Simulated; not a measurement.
**Geometry relaxation of Al$_{15}$HgO$_{24}$ (part 4 of 4)**

The same run, continued: Al$_{15}$HgO$_{24}$ (defect cell, 40 atoms in the cell); DFT PBE, scalar-relativistic, plane waves, PAW, spin-polarised; cutoff 420 eV, 2×2×2 k-mesh, Gaussian smearing of 0.02 eV, collinear spins. The structure derives from a Materials Project entry. It belongs to a series of runs on one base structure; here: Hg_Al, charge +0, atoms relaxed at the host's cell.

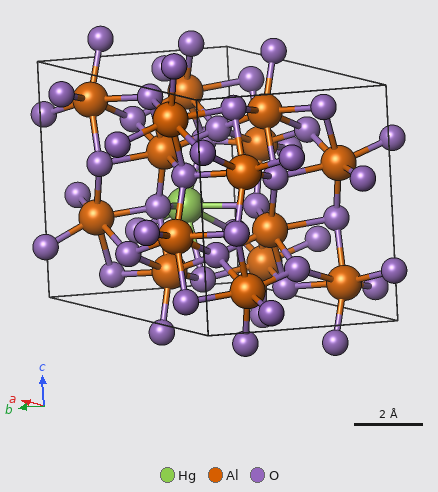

The geometry at step 4 of the log (ball-and-stick view of the cell of the calculation, seen at an oblique angle; bonded neighbours outside the cell are drawn too).

## Trajectory as extended XYZ, continued
```
40
Lattice="4.8086 2.7762 -4.3749 0.0000 -5.5525 -4.3749 -4.8086 2.7762 -4.3749" Properties=species:S:1:pos:R:3:forces:R:3 step=2 energy=-35543.47565
Hg    2.4043    1.3881   -6.8604    0.0000   0.0000  -1.6707
Al   -2.3978    1.3846   -6.8143   -0.1971  -0.0696  -0.1397
Al   -0.0063   -2.7801   -6.8143    0.0383   0.2055  -0.1397
Al   -0.0002    0.0074  -11.1892    0.1588  -0.1359  -0.1397
Al    2.4043    1.3881   -4.1095    0.0000   0.0000   0.2034
Al   -2.3978    1.4403   -4.1506   -0.1238  -0.1560   0.0332
Al    0.0420   -2.8079   -4.1506   -0.0732   0.1852   0.0332
Al   -0.0484   -0.0205   -8.5256    0.1970  -0.0292   0.0332
Al   -2.4043   -1.3881   -8.9977    0.0000   0.0000   0.2423
Al    2.4038   -1.3963   -9.0015   -0.2294   0.1683   0.1056
Al   -0.0069    2.7808   -9.0015    0.2604   0.1145   0.1056
Al    0.0074    0.0037   -4.6266   -0.0310  -0.2828   0.1056
Al   -2.4043   -1.3881   -6.2996    0.0000   0.0000  -0.1719
Al    2.3936   -1.4335   -6.3175   -0.1944   0.0470  -0.0958
Al   -0.0339    2.8082   -6.3175    0.1379   0.1449  -0.0958
Al    0.0447    0.0134   -1.9426    0.0566  -0.1919  -0.0958
O    -1.4809   -0.0271   -9.8662    0.1381   0.0292   0.2243
O    -1.4662   -2.7775   -5.4585   -0.0968   0.0388   0.0523
O    -3.8711    1.3870   -5.4801    0.0154   0.1921  -0.2077
O     0.8508    1.4612   -5.3668   -0.9938  -0.0944   0.9432
O     1.6556   -2.6720   -7.6649    0.1671  -0.4016   0.2310
O    -3.1422   -2.6395   -7.6535   -0.0226   0.0085  -0.1248
O    -0.5491   -1.2824   -3.3140    1.7097   0.2582  -0.7966
O    -0.7292    1.4988   -7.6544    0.1231  -0.1717   0.2411
O    -1.6873    2.6841   -5.4913   -0.0437  -0.1342   0.2243
O     3.2443    2.6970   -5.3668    0.4152   0.9079   0.9432
O     0.7320    1.2704   -9.8334    0.0820   0.0645   0.0523
O     0.7324   -1.5053   -5.4801    0.1587  -0.1093  -0.2077
O     0.7639   -4.0452   -5.4913   -0.0943   0.1050   0.2243
O     0.7344   -1.2697   -9.8550   -0.1740  -0.0827  -0.2077
O     3.1178    0.0062   -5.3668    0.5787  -0.8135   0.9432
O    -1.6701    0.1190   -5.4585    0.0148  -0.1032   0.0523
O    -0.7375    4.0666   -7.6649   -0.4314   0.0561   0.2310
O    -0.7417    1.2702   -3.2795   -0.2103  -0.0208   0.2411
O    -3.1191   -0.1234   -7.6535    0.0186   0.0153  -0.1248
O     1.5682   -0.2713   -7.6889   -0.6312  -1.6097  -0.7966
O     1.4862   -0.0065   -3.2900    0.2642   0.3455   0.2310
O     1.3852    2.9419   -7.6889   -1.0785   1.3515  -0.7966
O     3.8752   -1.3809   -7.6544    0.0872   0.1925   0.2411
O    -0.9516   -1.4015   -7.6535    0.0040  -0.0238  -0.1248
40
Lattice="4.8086 2.7762 -4.3749 0.0000 -5.5525 -4.3749 -4.8086 2.7762 -4.3749" Properties=species:S:1:pos:R:3:forces:R:3 step=3 energy=-35543.96379
Hg    2.4043    1.3881   -7.0604    0.0000   0.0000   0.0367
Al   -2.3959    1.3838   -6.8163   -0.0355   0.1653   0.0106
Al   -0.0079   -2.7814   -6.8163    0.1609  -0.0519   0.0106
Al   -0.0005    0.0095  -11.1912   -0.1254  -0.1134   0.0106
Al    2.4043    1.3881   -4.1596    0.0000   0.0000  -0.1706
Al   -2.4124    1.4414   -4.1489    0.3315   0.1984  -0.2225
Al    0.0502   -2.7959   -4.1489    0.0061  -0.3863  -0.2225
Al   -0.0421   -0.0336   -8.5239   -0.3376   0.1879  -0.2225
Al   -2.4043   -1.3881   -8.9796    0.0000   0.0000  -0.2330
Al    2.3801   -1.4027   -8.9996    0.1745  -0.1308  -0.2990
Al   -0.0005    2.8045   -8.9996   -0.2006  -0.0857  -0.2990
Al    0.0247   -0.0137   -4.6247    0.0261   0.2165  -0.2990
Al   -2.4043   -1.3881   -6.3156    0.0000   0.0000   0.1326
Al    2.3977   -1.4369   -6.3198    0.1856  -0.0575   0.1655
Al   -0.0389    2.8063   -6.3198   -0.1426  -0.1319   0.1655
Al    0.0455    0.0186   -1.9449   -0.0429   0.1895   0.1655
O    -1.4694   -0.0083   -9.8259    0.0341  -0.0033   0.0111
O    -1.4860   -2.7517   -5.4272    0.0485  -0.1563  -0.0274
O    -3.8654    1.4111   -5.5020   -0.0944  -0.1652   0.1199
O     0.8521    1.4327   -5.3921   -0.3352   0.0384   0.4968
O     1.6849   -2.7385   -7.6257   -0.2495   0.3180  -0.1357
O    -3.1488   -2.6337   -7.6607   -0.1338   0.0395   0.1328
O    -0.4477   -1.2629   -3.3269    0.4408   0.1112  -0.1037
O    -0.6967    1.4765   -7.6146   -0.1930   0.0536  -0.0699
O    -1.6768    2.6648   -5.4509   -0.0199  -0.0279   0.0111
O     3.2190    2.7101   -5.3921    0.2008   0.2711   0.4968
O     0.7643    1.2746   -9.8021   -0.1596   0.0362  -0.0274
O     0.7504   -1.5224   -5.5020   -0.0958   0.1643   0.1199
O     0.7419   -4.0446   -5.4509   -0.0142   0.0312   0.0111
O     0.7107   -1.2768   -9.8769    0.1902   0.0008   0.1199
O     3.1418    0.0216   -5.3921    0.1343  -0.3095   0.4968
O    -1.6826    0.0890   -5.4272    0.1111   0.1202  -0.0274
O    -0.8098    4.0744   -7.6257    0.4001   0.0570  -0.1357
O    -0.7772    1.2532   -3.2397    0.1429   0.1403  -0.0699
O    -3.1107   -0.1206   -7.6607    0.1011   0.0961   0.1328
O     1.5344   -0.3689   -7.7018   -0.1241  -0.4374  -0.1037
O     1.5291    0.0522   -3.2508   -0.1507  -0.3751  -0.1357
O     1.3176    3.0200   -7.7018   -0.3168   0.3262  -0.1037
O     3.8782   -1.3416   -7.6146    0.0501  -0.1939  -0.0699
O    -0.9534   -1.4101   -7.6607    0.0327  -0.1356   0.1328
40
Lattice="4.8086 2.7762 -4.3749 0.0000 -5.5525 -4.3749 -4.8086 2.7762 -4.3749" Properties=species:S:1:pos:R:3:forces:R:3 step=4 energy=-35544.06416
Hg    2.4043    1.3881   -7.0401    0.0000   0.0000  -0.0517
Al   -2.4061    1.3897   -6.8194   -0.0400   0.0199  -0.0346
Al    0.0023   -2.7754   -6.8194    0.0372   0.0247  -0.0346
Al   -0.0005   -0.0024  -11.1943    0.0028  -0.0446  -0.0346
Al    2.4043    1.3881   -4.1487    0.0000   0.0000  -0.0928
Al   -2.3994    1.4514   -4.1561    0.0940   0.0373  -0.0459
Al    0.0523   -2.8121   -4.1561   -0.0147  -0.1000  -0.0459
Al   -0.0572   -0.0274   -8.5310   -0.0793   0.0627  -0.0459
Al   -2.4043   -1.3881   -8.9845    0.0000   0.0000   0.0157
Al    2.3845   -1.4052   -9.0088    0.0172  -0.0084  -0.0886
Al   -0.0049    2.8019   -9.0088   -0.0158  -0.0107  -0.0886
Al    0.0246   -0.0086   -4.6339   -0.0013   0.0191  -0.0886
Al   -2.4043   -1.3881   -6.3082    0.0000   0.0000  -0.0197
Al    2.4035   -1.4406   -6.3149    0.0415   0.0231   0.0249
Al   -0.0451    2.8031   -6.3149   -0.0008  -0.0475   0.0249
Al    0.0458    0.0256   -1.9400   -0.0408   0.0244   0.0249
O    -1.4691   -0.0192   -9.8339    0.0064   0.0008   0.0218
O    -1.4801   -2.7637   -5.4359    0.0019  -0.0224   0.0496
O    -3.8709    1.4055   -5.5030   -0.0152  -0.0242   0.0135
O     0.8354    1.4551   -5.3504   -0.0371   0.0304  -0.0305
O     1.6771   -2.7215   -7.6380   -0.0575   0.0202   0.0577
O    -3.1529   -2.6300   -7.6588   -0.0167   0.0033   0.0137
O    -0.4348   -1.2646   -3.3348   -0.0669   0.0240   0.0548
O    -0.7101    1.4806   -7.6170    0.0089  -0.0244   0.0131
O    -1.6863    2.6700   -5.4590   -0.0025  -0.0060   0.0218
O     3.2468    2.7133   -5.3504    0.0449   0.0169  -0.0305
O     0.7509    1.2755   -9.8108   -0.0204   0.0096   0.0496
O     0.7484   -1.5148   -5.5030   -0.0134   0.0253   0.0135
O     0.7512   -4.0390   -5.4590   -0.0039   0.0051   0.0218
O     0.7183   -1.2788   -9.8779    0.0286  -0.0010   0.0135
O     3.1307   -0.0041   -5.3504   -0.0078  -0.0473  -0.0305
O    -1.6751    0.1001   -5.4359    0.0185   0.0128   0.0496
O    -0.7912    4.0727   -7.6380    0.0463   0.0397   0.0577
O    -0.7670    1.2628   -3.2421   -0.0256   0.0045   0.0131
O    -3.1055   -0.1189   -7.6588    0.0112   0.0128   0.0137
O     1.5265   -0.3793   -7.7097    0.0542   0.0459   0.0548
O     1.5184    0.0369   -3.2631    0.0112  -0.0599   0.0577
O     1.3126    3.0320   -7.7097    0.0126  -0.0699   0.0548
O     3.8814   -1.3553   -7.6170    0.0167   0.0199   0.0131
O    -0.9545   -1.4155   -7.6588    0.0055  -0.0161   0.0137
40
Lattice="4.8086 2.7762 -4.3749 0.0000 -5.5525 -4.3749 -4.8086 2.7762 -4.3749" Properties=species:S:1:pos:R:3:forces:R:3 step=5 energy=-35544.06835
Hg    2.4043    1.3881   -7.0479    0.0000   0.0000  -0.0143
Al   -2.4118    1.3913   -6.8213    0.0049   0.0070  -0.0045
Al    0.0066   -2.7713   -6.8213    0.0036  -0.0077  -0.0045
Al    0.0010   -0.0081  -11.1962   -0.0085   0.0007  -0.0045
Al    2.4043    1.3881   -4.1554    0.0000   0.0000  -0.0229
Al   -2.3936    1.4518   -4.1569    0.0159   0.0058  -0.0021
Al    0.0498   -2.8173   -4.1569   -0.0029  -0.0167  -0.0021
Al   -0.0605   -0.0226   -8.5319   -0.0130   0.0109  -0.0021
Al   -2.4043   -1.3881   -8.9808    0.0000   0.0000  -0.0033
Al    2.3826   -1.4060   -9.0145    0.0132   0.0028  -0.0086
Al   -0.0046    2.8040   -9.0145   -0.0042  -0.0128  -0.0086
Al    0.0264   -0.0099   -4.6396   -0.0090   0.0100  -0.0086
Al   -2.4043   -1.3881   -6.3056    0.0000   0.0000  -0.0115
Al    2.4075   -1.4404   -6.3155    0.0105   0.0078   0.0055
Al   -0.0469    2.7996   -6.3155    0.0015  -0.0130   0.0055
Al    0.0437    0.0289   -1.9406   -0.0120   0.0052   0.0055
O    -1.4694   -0.0194   -9.8312    0.0025  -0.0071   0.0055
O    -1.4795   -2.7638   -5.4315   -0.0024  -0.0031   0.0108
O    -3.8723    1.4063   -5.5026   -0.0001   0.0000  -0.0078
O     0.8345    1.4562   -5.3529   -0.0048  -0.0062  -0.0033
O     1.6773   -2.7218   -7.6370   -0.0130   0.0067   0.0055
O    -3.1518   -2.6310   -7.6558    0.0017   0.0020   0.0001
O    -0.4355   -1.2635   -3.3348   -0.0041   0.0019   0.0124
O    -0.7131    1.4795   -7.6144    0.0014  -0.0019   0.0039
O    -1.6865    2.6704   -5.4563   -0.0074   0.0014   0.0055
O     3.2481    2.7136   -5.3529   -0.0030   0.0072  -0.0033
O     0.7505    1.2751   -9.8064   -0.0015   0.0036   0.0108
O     0.7498   -1.5140   -5.5026    0.0001   0.0001  -0.0078
O     0.7515   -4.0390   -5.4563    0.0049   0.0057   0.0055
O     0.7182   -1.2804   -9.8775    0.0000  -0.0001  -0.0078
O     3.1303   -0.0054   -5.3529    0.0077  -0.0010  -0.0033
O    -1.6753    0.1006   -5.4315    0.0039  -0.0006   0.0108
O    -0.7915    4.0727   -7.6370    0.0123   0.0079   0.0055
O    -0.7665    1.2660   -3.2395   -0.0024  -0.0003   0.0039
O    -3.1069   -0.1193   -7.6558    0.0009  -0.0024   0.0001
O     1.5278   -0.3793   -7.7097    0.0037   0.0026   0.0124
O     1.5185    0.0372   -3.2621    0.0007  -0.0146   0.0055
O     1.3119    3.0309   -7.7097    0.0004  -0.0045   0.0124
O     3.8839   -1.3573   -7.6144    0.0009   0.0022   0.0039
O    -0.9542   -1.4140   -7.6558   -0.0026   0.0004   0.0001
```

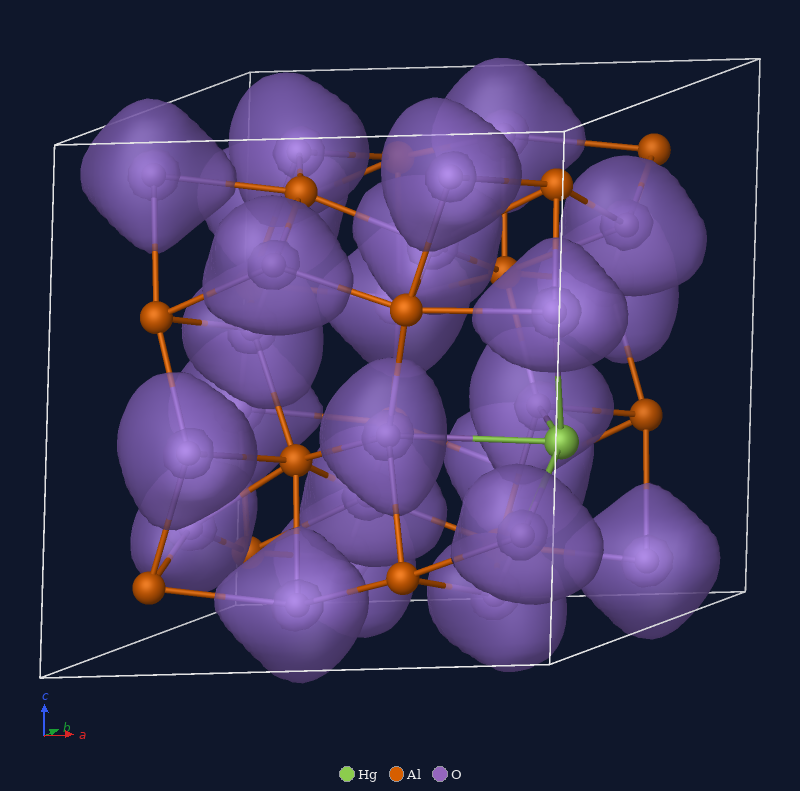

Isosurface of the electron localisation function at 0.65 (purple), seen slightly off an axis. Only the valence region is drawn (cores and ρ < 0.01 e/Å³ removed). Sticks mark near contacts. The outline is the calculation cell. Profiles from the grid: Al–O (1.82 Å): the ELF is about 0.85 at the midpoint. Hg–O (2.08 Å): the ELF peaks at about 0.80 in the valence shell of O, 0.6 Å from its nucleus, and drops to about 0.20 between the two atoms. The fields are those of the smooth PAW valence density.

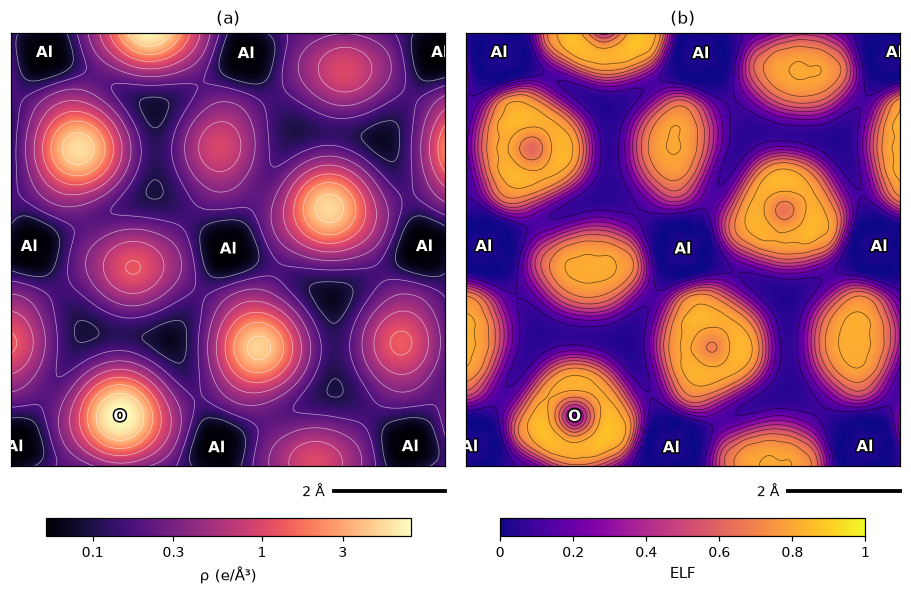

(a) valence electron density; (b) ELF on the (001) plane of the calculation cell. Al–O (1.82 Å): ρ at the midpoint is about 0.69 e/Å³; the ELF is about 0.85 at the midpoint. Al–O (1.96 Å): the density is about 0.51 e/Å³ at the midpoint; the ELF is about 0.75 at the midpoint. Away from the nuclei the density in this plane falls to 0.07 e/Å³ at its lowest.

Time and hardware: the PBE relaxation behind this (40 atoms in its input) needed 37 s of wall time on 8 threads of Arm Neoverse V1, with a peak memory of 1.3 GiB. The command was `dft run input.yaml --threads 8 --pin off --max-ram 16384MiB --backend cpu --events-out ev --progress --plain --runs-dir out`. The machine was shared with other jobs. The program was a development build.
